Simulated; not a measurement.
System: Ag.

Method: structures of one element relaxed from several starts, energies per atom over the lowest found; plane waves with PAW datasets, scalar-relativistic, 0 K, zero pressure, differences under 4 meV/atom not resolved, mostly without spin and no moment found where it was tried; k meshes differ from cell to cell, which blurs steps of a few meV. Level: PBEsol.

- wave cutoff: 420 eV

The lowest cell of each common structure type is shown, the nine lowest types at most, among those that were run; symmetric cells are held by their symmetry and may be saddle points.

What does the calculation give for the energies of relaxed structures above the lowest found? The cases: A15; 9R (Sm type); hcp; simple hexagonal; omega; dhcp; fcc; beta-tin; bcc.

The lowest is fcc; among the types shown, next come dhcp, 9R (Sm type) and hcp, from 5.3 meV/atom up. In rising order: fcc (0.0); dhcp (5.3), 9R (Sm type) (5.8) and hcp (8.2), within 4 of each other; bcc (42.1); omega (79.1); A15 (114.3); simple hexagonal (226.0); beta-tin (289.2), in meV/atom.

```json
{"structure": "A15", "energy above the lowest (meV/atom)": "114.3", "volume per atom (Å³)": "17.19"}
{"structure": "9R (Sm type)", "energy above the lowest (meV/atom)": "5.8", "volume per atom (Å³)": "16.68"}
{"structure": "hcp", "energy above the lowest (meV/atom)": "8.2", "volume per atom (Å³)": "16.68"}
{"structure": "simple hexagonal", "energy above the lowest (meV/atom)": "226.0", "volume per atom (Å³)": "18.08"}
{"structure": "omega", "energy above the lowest (meV/atom)": "79.1", "volume per atom (Å³)": "17.02"}
{"structure": "dhcp", "energy above the lowest (meV/atom)": "5.3", "volume per atom (Å³)": "16.66"}
{"structure": "fcc", "energy above the lowest (meV/atom)": "0.0", "volume per atom (Å³)": "16.66"}
{"structure": "beta-tin", "energy above the lowest (meV/atom)": "289.2", "volume per atom (Å³)": "18.39"}
{"structure": "bcc", "energy above the lowest (meV/atom)": "42.1", "volume per atom (Å³)": "16.78"}
```

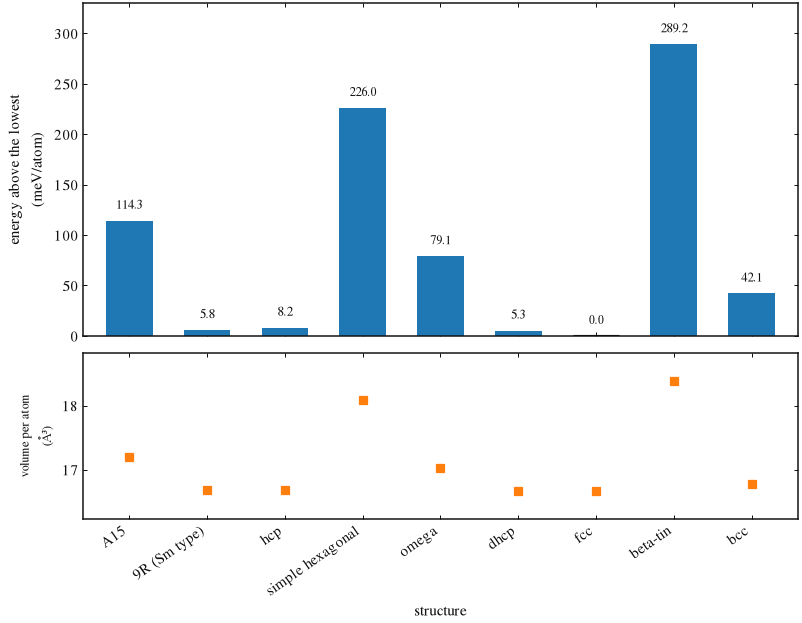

Caveats: the lowest cell of this level need not be the phase observed; 2 cells of other types, from 39 meV/atom up, lie in this range and aren't shown.

Run times: 14 timed runs behind this (PBEsol cell relaxation) needed 5.5 s to 5.2 min of wall time each (median 58 s), on 1 to 4 threads of Intel Xeon 6975P-C (Granite Rapids) or Intel Xeon at 2.7 GHz (where recorded). Some hosts were shared with other jobs. The program was a development build.
